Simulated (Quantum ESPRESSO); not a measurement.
## Electronic-structure run, with input and output: LiCl

LiCl (Fm-3m, 2 atoms in the cell), computed with Kohn-Sham DFT of a periodic cell, PBE, PseudoDojo 0.4.1 SR PBE standard, no spin polarisation (Quantum ESPRESSO 7.5).

The structure derives from an entry of the Crystallography Open Database.

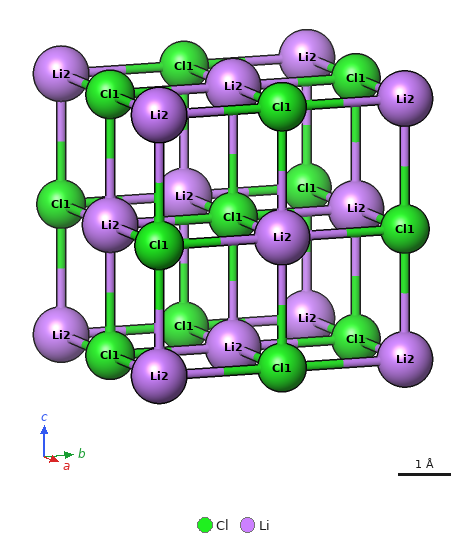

*The input geometry (ball-and-stick view of the cell 4 times as large as that of the calculation, set on its symmetry axes, seen slightly off an axis; atoms are numbered from 1 in the order of the input).*

Near neighbours in the crystal (not all of them lie inside the picture): Cl has 6 Li at 2.56 Å; Li has 6 Cl at 2.56 Å.

## Summary

| quantity | value |
| --- | --- |
| outcome | converged |
| space group (tolerance 0.01 Å) | Fm-3m (225) |
| electrons treated | 10 |
| free energy | −645.9173 eV |
| Fermi energy of the self-consistent step | 3.300 eV |
| gap on the k-point mesh | 6.33 eV |
| gap on the band path | 6.33 eV |
| pressure | 0.38 GPa |
| largest force (length of the vector) | under 0.001 eV/Å |
| hardware | 1 thread of Arm Neoverse V2, 24 GiB of memory available, shared host |
| wall time | 24 s |
| peak memory | 0.09 GiB |

## Input
```
&CONTROL
  calculation = 'scf'
  prefix = 'pwscf'
  outdir = './tmp'
  pseudo_dir = './pseudo'
  tprnfor = .true.
  tstress = .true.
  disk_io = 'low'
/
&SYSTEM
  ibrav = 0
  A = 3.62713252
  nat = 2
  ntyp = 2
  ecutwfc = 74
  nbnd = 10
  occupations = 'smearing'
  smearing = 'fd'
  degauss = 0.00367493
/
&ELECTRONS
  conv_thr = 4d-10
  electron_maxstep = 120
  mixing_beta = 0.5
/
ATOMIC_SPECIES
Cl    35.4500 Cl.upf
Li     6.9400 Li.upf
CELL_PARAMETERS alat
   0.0000000000    0.7071067809    0.7071067809
   0.7071067809    0.0000000000    0.7071067809
   0.7071067809    0.7071067809    0.0000000000
ATOMIC_POSITIONS alat
Cl     0.7071067809    0.7071067809    0.7071067809
Li     0.0000000000    0.0000000000    0.0000000000
K_POINTS automatic
9 9 9 0 0 0
```

## File bands.in
```
&CONTROL
  calculation = 'bands'
  prefix = 'pwscf'
  outdir = './tmp'
  pseudo_dir = './pseudo'
  disk_io = 'low'
  verbosity = 'high'
/
&SYSTEM
  ibrav = 0
  A = 3.62713252
  nat = 2
  ntyp = 2
  ecutwfc = 74
  nbnd = 10
  occupations = 'smearing'
  smearing = 'fd'
  degauss = 0.00367493
/
&ELECTRONS
  conv_thr = 1d-08
  electron_maxstep = 120
  mixing_beta = 0.5
  diago_full_acc = .true.
/
ATOMIC_SPECIES
Cl    35.4500 Cl.upf
Li     6.9400 Li.upf
CELL_PARAMETERS alat
   0.0000000000    0.7071067809    0.7071067809
   0.7071067809    0.0000000000    0.7071067809
   0.7071067809    0.7071067809    0.0000000000
ATOMIC_POSITIONS alat
Cl     0.7071067809    0.7071067809    0.7071067809
Li     0.0000000000    0.0000000000    0.0000000000
K_POINTS crystal
60
 0.0000000000  0.0000000000  0.0000000000 1
 0.0625000000  0.0000000000  0.0625000000 1
 0.1250000000  0.0000000000  0.1250000000 1
 0.1875000000  0.0000000000  0.1875000000 1
 0.2500000000  0.0000000000  0.2500000000 1
 0.3125000000  0.0000000000  0.3125000000 1
 0.3750000000  0.0000000000  0.3750000000 1
 0.4375000000  0.0000000000  0.4375000000 1
 0.5000000000  0.0000000000  0.5000000000 1
 0.5000000000  0.0625000000  0.5625000000 1
 0.5000000000  0.1250000000  0.6250000000 1
 0.5000000000  0.1875000000  0.6875000000 1
 0.5000000000  0.2500000000  0.7500000000 1
 0.4375000000  0.3125000000  0.7500000000 1
 0.3750000000  0.3750000000  0.7500000000 1
 0.3375000000  0.3375000000  0.6750000000 1
 0.3000000000  0.3000000000  0.6000000000 1
 0.2625000000  0.2625000000  0.5250000000 1
 0.2250000000  0.2250000000  0.4500000000 1
 0.1875000000  0.1875000000  0.3750000000 1
 0.1500000000  0.1500000000  0.3000000000 1
 0.1125000000  0.1125000000  0.2250000000 1
 0.0750000000  0.0750000000  0.1500000000 1
 0.0375000000  0.0375000000  0.0750000000 1
 0.0000000000  0.0000000000  0.0000000000 1
 0.0625000000  0.0625000000  0.0625000000 1
 0.1250000000  0.1250000000  0.1250000000 1
 0.1875000000  0.1875000000  0.1875000000 1
 0.2500000000  0.2500000000  0.2500000000 1
 0.3125000000  0.3125000000  0.3125000000 1
 0.3750000000  0.3750000000  0.3750000000 1
 0.4375000000  0.4375000000  0.4375000000 1
 0.5000000000  0.5000000000  0.5000000000 1
 0.5250000000  0.4500000000  0.5250000000 1
 0.5500000000  0.4000000000  0.5500000000 1
 0.5750000000  0.3500000000  0.5750000000 1
 0.6000000000  0.3000000000  0.6000000000 1
 0.6250000000  0.2500000000  0.6250000000 1
 0.5833333333  0.2500000000  0.6666666667 1
 0.5416666667  0.2500000000  0.7083333333 1
 0.5000000000  0.2500000000  0.7500000000 1
 0.5000000000  0.2857142857  0.7142857143 1
 0.5000000000  0.3214285714  0.6785714286 1
 0.5000000000  0.3571428571  0.6428571429 1
 0.5000000000  0.3928571429  0.6071428571 1
 0.5000000000  0.4285714286  0.5714285714 1
 0.5000000000  0.4642857143  0.5357142857 1
 0.5000000000  0.5000000000  0.5000000000 1
 0.4821428571  0.4821428571  0.5357142857 1
 0.4642857143  0.4642857143  0.5714285714 1
 0.4464285714  0.4464285714  0.6071428571 1
 0.4285714286  0.4285714286  0.6428571429 1
 0.4107142857  0.4107142857  0.6785714286 1
 0.3928571429  0.3928571429  0.7142857143 1
 0.3750000000  0.3750000000  0.7500000000 1
 0.6250000000  0.2500000000  0.6250000000 1
 0.5937500000  0.1875000000  0.5937500000 1
 0.5625000000  0.1250000000  0.5625000000 1
 0.5312500000  0.0625000000  0.5312500000 1
 0.5000000000  0.0000000000  0.5000000000 1
```

Launch command:
```bash
OMP_NUM_THREADS=1 pw.x -in pw.in > pw.out
OMP_NUM_THREADS=1 pw.x -in bands.in > bands.out
```

## Output
```
This program is part of the open-source Quantum ESPRESSO suite
     for quantum simulation of materials; please cite
         "P. Giannozzi et al., J. Phys.:Condens. Matter 21 395502 (2009);
         "P. Giannozzi et al., J. Phys.:Condens. Matter 29 465901 (2017);
         "P. Giannozzi et al., J. Chem. Phys. 152 154105 (2020);
          URL
     in publications or presentations arising from this work. More details at

     Message from routine setup:
     using ibrav=0 with symmetry is DISCOURAGED, use correct ibrav instead

     G-vector sticks info
     --------------------
     sticks:   dense  smooth     PW     G-vecs:    dense   smooth      PW
     Sum         955     955    295                19603    19603    3215

     Using Slab Decomposition

     bravais-lattice index     =            0
     lattice parameter (alat)  =       6.8543  a.u.
     unit-cell volume          =     227.7046 (a.u.)^3
     number of atoms/cell      =            2
     number of atomic types    =            2
     number of electrons       =        10.00
     number of Kohn-Sham states=           10
     kinetic-energy cutoff     =      74.0000  Ry
     charge density cutoff     =     296.0000  Ry
     scf convergence threshold =      4.0E-10
     mixing beta               =       0.5000
     number of iterations used =            8  plain     mixing
     Exchange-correlation= PBE
                           (   1   4   3   4   0   0   0)

     celldm(1)=   6.854287  celldm(2)=   0.000000  celldm(3)=   0.000000
     celldm(4)=   0.000000  celldm(5)=   0.000000  celldm(6)=   0.000000

     crystal axes: (cart. coord. in units of alat)
               a(1) = (   0.000000   0.707107   0.707107 )
               a(2) = (   0.707107   0.000000   0.707107 )
               a(3) = (   0.707107   0.707107   0.000000 )

     reciprocal axes: (cart. coord. in units 2 pi/alat)
               b(1) = ( -0.707107  0.707107  0.707107 )
               b(2) = (  0.707107 -0.707107  0.707107 )
               b(3) = (  0.707107  0.707107 -0.707107 )

     PseudoPot. # 1 for Cl read from file:
     Cl.upf
     Pseudo is Norm-conserving + core correction, Zval =  7.0
     Generated using ONCVPSP code by D. R. Hamann
     Using radial grid of 1028 points,  6 beta functions with:
                l(1) =   0
                l(2) =   0
                l(3) =   1
                l(4) =   1
                l(5) =   2
                l(6) =   2

     PseudoPot. # 2 for Li read from file:
     Li.upf
     Pseudo is Norm-conserving, Zval =  3.0
     Generated using ONCVPSP code by D. R. Hamann
     Using radial grid of 1944 points,  4 beta functions with:
                l(1) =   0
                l(2) =   0
                l(3) =   1
                l(4) =   1

     atomic species   valence    mass     pseudopotential
     Cl                7.00    35.45000     Cl( 1.00)
     Li                3.00     6.94000     Li( 1.00)

     48 Sym. Ops., with inversion, found

   Cartesian axes

     site n.     atom                  positions (alat units)
         1        Cl     tau(   1) = (   0.7071068   0.7071068   0.7071068  )
         2        Li     tau(   2) = (   0.0000000   0.0000000   0.0000000  )

     number of k points=    35  Fermi-Dirac smearing, width (Ry)=  0.0037
                       cart. coord. in units 2pi/alat
        k(    1) = (   0.0000000   0.0000000   0.0000000), wk =   0.0027435
        k(    2) = (   0.0785674   0.0785674  -0.0785674), wk =   0.0219479
        k(    3) = (   0.1571348   0.1571348  -0.1571348), wk =   0.0219479
        k(    4) = (   0.2357023   0.2357023  -0.2357023), wk =   0.0219479
        k(    5) = (   0.3142697   0.3142697  -0.3142697), wk =   0.0219479
        k(    6) = (   0.1571348  -0.0000000   0.0000000), wk =   0.0164609
        k(    7) = (   0.2357023   0.0785674  -0.0785674), wk =   0.0658436
        k(    8) = (   0.3142697   0.1571348  -0.1571348), wk =   0.0658436
        k(    9) = (   0.3928371   0.2357023  -0.2357023), wk =   0.0658436
        k(   10) = (  -0.2357023  -0.3928371   0.3928371), wk =   0.0658436
        k(   11) = (  -0.1571348  -0.3142697   0.3142697), wk =   0.0658436
        k(   12) = (  -0.0785674  -0.2357023   0.2357023), wk =   0.0658436
        k(   13) = (  -0.0000000  -0.1571348   0.1571348), wk =   0.0329218
        k(   14) = (   0.3142697  -0.0000000   0.0000000), wk =   0.0164609
        k(   15) = (   0.3928371   0.0785674  -0.0785674), wk =   0.0658436
        k(   16) = (   0.4714045   0.1571348  -0.1571348), wk =   0.0658436
        k(   17) = (  -0.1571348  -0.4714045   0.4714045), wk =   0.0658436
        k(   18) = (  -0.0785674  -0.3928371   0.3928371), wk =   0.0658436
        k(   19) = (   0.0000000  -0.3142697   0.3142697), wk =   0.0329218
        k(   20) = (   0.4714045  -0.0000000   0.0000000), wk =   0.0164609
        k(   21) = (   0.5499719   0.0785674  -0.0785674), wk =   0.0658436
        k(   22) = (  -0.0785674  -0.5499719   0.5499719), wk =   0.0658436
        k(   23) = (  -0.0000000  -0.4714045   0.4714045), wk =   0.0329218
        k(   24) = (   0.6285394  -0.0000000   0.0000000), wk =   0.0164609
        k(   25) = (   0.0000000  -0.6285394   0.6285394), wk =   0.0329218
        k(   26) = (   0.3142697   0.1571348   0.0000000), wk =   0.0658436
        k(   27) = (   0.3928371   0.2357023  -0.0785674), wk =   0.1316872
        k(   28) = (  -0.2357023  -0.3928371   0.5499719), wk =   0.1316872
        k(   29) = (   0.4714045   0.1571348   0.0000000), wk =   0.0658436
        k(   30) = (  -0.1571348  -0.4714045   0.6285394), wk =   0.1316872
        k(   31) = (  -0.0785674  -0.3928371   0.5499719), wk =   0.1316872
        k(   32) = (   0.0000000  -0.3142697   0.4714045), wk =   0.0658436
        k(   33) = (  -0.0785674  -0.5499719   0.7071068), wk =   0.0658436
        k(   34) = (  -0.0000000  -0.4714045   0.6285394), wk =   0.0658436
        k(   35) = (  -0.0785674  -0.3928371   0.7071068), wk =   0.0658436

     Dense  grid:    19603 G-vectors     FFT dimensions: (  40,  40,  40)

     Initial potential from superposition of free atoms

     starting charge       9.9954, renormalised to      10.0000
     Starting wfcs are    6 randomized atomic wfcs +    4 random wfcs

     Self-consistent Calculation

     iteration #  1     ecut=    74.00 Ry     beta= 0.50
     Davidson diagonalization with overlap
     ethr =  1.00E-02,  avg # of iterations =  6.3

     Threshold (ethr) on eigenvalues was too large:
     Diagonalizing with lowered threshold

     Davidson diagonalization with overlap
     ethr =  2.14E-04,  avg # of iterations =  2.8

     total energy              =     -47.47017275 Ry
     estimated scf accuracy    <       0.02089769 Ry

     iteration #  2     ecut=    74.00 Ry     beta= 0.50
     Davidson diagonalization with overlap
     ethr =  2.09E-04,  avg # of iterations =  1.9

     total energy              =     -47.47377160 Ry
     estimated scf accuracy    <       0.00111417 Ry

     iteration #  3     ecut=    74.00 Ry     beta= 0.50
     Davidson diagonalization with overlap
     ethr =  1.11E-05,  avg # of iterations =  4.7

     total energy              =     -47.47401529 Ry
     estimated scf accuracy    <       0.00025059 Ry

     iteration #  4     ecut=    74.00 Ry     beta= 0.50
     Davidson diagonalization with overlap
     ethr =  2.51E-06,  avg # of iterations =  2.5

     total energy              =     -47.47404622 Ry
     estimated scf accuracy    <       0.00000156 Ry

     iteration #  5     ecut=    74.00 Ry     beta= 0.50
     Davidson diagonalization with overlap
     ethr =  1.56E-08,  avg # of iterations =  2.6

     total energy              =     -47.47404722 Ry
     estimated scf accuracy    <       0.00000034 Ry

     iteration #  6     ecut=    74.00 Ry     beta= 0.50
     Davidson diagonalization with overlap
     ethr =  3.42E-09,  avg # of iterations =  2.0

     total energy              =     -47.47404732 Ry
     estimated scf accuracy    <          9.4E-09 Ry

     iteration #  7     ecut=    74.00 Ry     beta= 0.50
     Davidson diagonalization with overlap
     ethr =  9.37E-11,  avg # of iterations =  2.1

     total energy              =     -47.47404732 Ry
     estimated scf accuracy    <          8.4E-10 Ry

     iteration #  8     ecut=    74.00 Ry     beta= 0.50
     Davidson diagonalization with overlap
     ethr =  8.40E-12,  avg # of iterations =  2.4

     End of self-consistent calculation

          k = 0.0000 0.0000 0.0000 (  2445 PWs)   bands (ev):

   -41.8053 -11.7298   1.6669   1.6669   1.6669   7.9955  13.4649  13.4649
    13.4649  16.0048

          k = 0.0786 0.0786-0.0786 (  2469 PWs)   bands (ev):

   -41.8050 -11.6697   1.2411   1.6340   1.6340   8.3775  12.8305  13.4491
    13.4491  14.6747

          k = 0.1571 0.1571-0.1571 (  2463 PWs)   bands (ev):

   -41.8042 -11.5109   0.3271   1.5546   1.5546   8.8654  12.4755  12.5402
    12.5402  15.1248

          k = 0.2357 0.2357-0.2357 (  2448 PWs)   bands (ev):

   -41.8032 -11.3168  -0.5529   1.4703   1.4703   8.7182  11.6408  11.6408
    13.3500  16.4912

          k = 0.3143 0.3143-0.3143 (  2464 PWs)   bands (ev):

   -41.8027 -11.1810  -1.0751   1.4183   1.4183   8.4528  11.1663  11.1663
    14.4478  18.0021

          k = 0.1571-0.0000 0.0000 (  2473 PWs)   bands (ev):

   -41.8049 -11.6492   1.2865   1.5210   1.5210   8.5633  12.6823  13.3632
    13.5432  13.5432

          k = 0.2357 0.0786-0.0786 (  2451 PWs)   bands (ev):

   -41.8042 -11.5216   0.5806   1.3832   1.4558   9.1903  12.0365  12.2370
    13.2869  14.1359

          k = 0.3143 0.1571-0.1571 (  2458 PWs)   bands (ev):

   -41.8033 -11.3360  -0.2812   1.2863   1.3250   9.3041  11.4082  12.4367
    12.4472  15.3259

          k = 0.3928 0.2357-0.2357 (  2442 PWs)   bands (ev):

   -41.8026 -11.1764  -0.8979   1.1575   1.2711   9.0104  11.0291  11.7143
    13.6451  16.6985

          k =-0.2357-0.3928 0.3928 (  2448 PWs)   bands (ev):

   -41.8024 -11.1294  -1.0606   1.0347   1.3419   8.8961  11.0761  11.3679
    14.2122  17.9233

          k =-0.1571-0.3143 0.3143 (  2451 PWs)   bands (ev):

   -41.8028 -11.2231  -0.7181   1.0132   1.4686   9.0674  11.4678  11.4905
    13.3764  16.2741

          k =-0.0786-0.2357 0.2357 (  2456 PWs)   bands (ev):

   -41.8036 -11.4026   0.0041   1.1169   1.5962   9.2705  11.9584  12.0374
    12.5814  14.8337

          k =-0.0000-0.1571 0.1571 (  2463 PWs)   bands (ev):

   -41.8045 -11.5760   0.7943   1.3554   1.6637   8.8785  12.2434  13.0371
    13.0619  13.9487

          k = 0.3143-0.0000 0.0000 (  2453 PWs)   bands (ev):

   -41.8038 -11.4305   0.4059   1.1750   1.1750   9.9123  11.4321  11.5443
    13.9524  13.9524

          k = 0.3928 0.0786-0.0786 (  2452 PWs)   bands (ev):

   -41.8031 -11.2725  -0.1966   0.9670   1.0261  10.2331  11.0868  11.3476
    13.6860  14.7363

          k = 0.4714 0.1571-0.1571 (  2451 PWs)   bands (ev):

   -41.8024 -11.1167  -0.7040   0.6499   0.9949   9.8810  11.0450  12.2352
    12.8949  15.9026

          k =-0.1571-0.4714 0.4714 (  2446 PWs)   bands (ev):

   -41.8021 -11.0430  -0.8761   0.3439   1.0924   9.6590  11.2288  12.2321
    13.2474  16.6130

          k =-0.0786-0.3928 0.3928 (  2447 PWs)   bands (ev):

   -41.8023 -11.0937  -0.6688   0.2225   1.2820   9.7088  11.5785  11.8597
    12.9682  16.5652

          k = 0.0000-0.3143 0.3143 (  2447 PWs)   bands (ev):

   -41.8029 -11.2390  -0.3025   0.4914   1.4837   9.7785  11.7170  11.8026
    12.3889  15.3484

          k = 0.4714-0.0000 0.0000 (  2453 PWs)   bands (ev):

   -41.8026 -11.1514  -0.5340   0.8154   0.8154  10.0066  10.4749  12.2207
    14.7550  14.7550

          k = 0.5500 0.0786-0.0786 (  2443 PWs)   bands (ev):

   -41.8021 -11.0262  -0.8654   0.5426   0.7353   9.8186  10.4776  12.7817
    14.4427  15.5103

          k =-0.0786-0.5500 0.5500 (  2438 PWs)   bands (ev):

   -41.8018 -10.9596  -0.8783   0.0776   0.8125   9.7268  11.2721  12.9727
    13.5192  15.7747

          k =-0.0000-0.4714 0.4714 (  2440 PWs)   bands (ev):

   -41.8019 -10.9875  -0.5102  -0.3609   1.0214   9.7714  12.1956  12.5727
    12.6066  16.1315

          k = 0.6285-0.0000 0.0000 (  2458 PWs)   bands (ev):

   -41.8018 -10.9471  -1.1390   0.5970   0.5970   9.5551   9.9764  13.8245
    15.6235  15.6235

          k = 0.0000-0.6285 0.6285 (  2434 PWs)   bands (ev):

   -41.8017 -10.9203  -1.1382   0.3867   0.6256   9.6056  10.2571  13.8539
    14.9128  15.6906

          k = 0.3143 0.1571 0.0000 (  2451 PWs)   bands (ev):

   -41.8035 -11.3784   0.0980   0.9667   1.4126   9.8341  11.5302  11.5407
    13.2732  14.4024

          k = 0.3928 0.2357-0.0786 (  2453 PWs)   bands (ev):

   -41.8028 -11.2049  -0.4825   0.6624   1.2898   9.9114  11.1052  11.8759
    12.8884  15.4908

          k =-0.2357-0.3928 0.5500 (  2434 PWs)   bands (ev):

   -41.8023 -11.0845  -0.8731   0.5394   1.1709   9.6662  10.9555  12.0019
    13.3915  16.8000

          k = 0.4714 0.1571 0.0000 (  2447 PWs)   bands (ev):

   -41.8025 -11.1283  -0.5608   0.5685   0.9418  10.3244  10.8784  11.5452
    13.9574  15.1257

          k =-0.1571-0.4714 0.6285 (  2448 PWs)   bands (ev):

   -41.8020 -11.0130  -0.7527   0.1816   0.8565  10.2369  11.2325  11.8976
    13.4389  16.0870

          k =-0.0786-0.3928 0.5500 (  2451 PWs)   bands (ev):

   -41.8019 -10.9875  -0.6666  -0.1220   0.9217  10.2113  11.3838  12.5646
    12.7412  16.6009

          k = 0.0000-0.3143 0.4714 (  2444 PWs)   bands (ev):

   -41.8022 -11.0659  -0.5373   0.0196   1.1112  10.3189  11.3042  11.7621
    13.0212  16.1748

          k =-0.0786-0.5500 0.7071 (  2450 PWs)   bands (ev):

   -41.8018 -10.9472  -0.9949   0.3289   0.6265   9.9303  10.4932  13.1168
    14.2642  15.9715

          k =-0.0000-0.4714 0.6285 (  2437 PWs)   bands (ev):

   -41.8017 -10.9318  -0.8172  -0.0643   0.6900  10.1131  11.3323  12.9761
    13.0076  16.2804

          k =-0.0786-0.3928 0.7071 (  2454 PWs)   bands (ev):

   -41.8018 -10.9433  -0.5966  -0.2584   0.6784  10.9913  11.4871  11.7120
    12.8507  16.9997

     the Fermi energy is     3.3003 ev

!    total energy              =     -47.47404732 Ry
     estimated scf accuracy    <          3.4E-11 Ry
     smearing contrib. (-TS)   =      -0.00000000 Ry
     internal energy E=F+TS    =     -47.47404732 Ry

     The total energy is F=E-TS. E is the sum of the following terms:
     one-electron contribution =     -10.49978010 Ry
     hartree contribution      =       7.60821184 Ry
     xc contribution           =     -12.42761557 Ry
     ewald contribution        =     -32.15486348 Ry

     convergence has been achieved in   8 iterations

     Forces acting on atoms (cartesian axes, Ry/au):

     atom    1 type  1   force =    -0.00000000    0.00000000    0.00000000
     atom    2 type  2   force =     0.00000000    0.00000000    0.00000000

     Total force =     0.000000     Total SCF correction =     0.000000

     Computing stress (Cartesian axis) and pressure

          total   stress  (Ry/bohr**3)                   (kbar)     P=        3.84
   0.00002611  -0.00000000  -0.00000000            3.84       -0.00       -0.00
   0.00000000   0.00002611  -0.00000000            0.00        3.84       -0.00
  -0.00000000  -0.00000000   0.00002611           -0.00       -0.00        3.84

=------------------------------------------------------------------------------=
   JOB DONE.
=------------------------------------------------------------------------------=
```

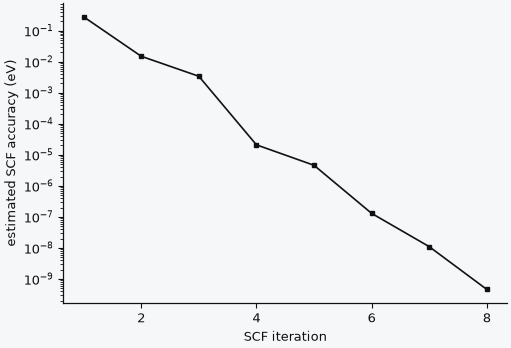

*Convergence of the self-consistent field: estimated SCF accuracy against the iteration.*

The field takes 8 iterations in all.
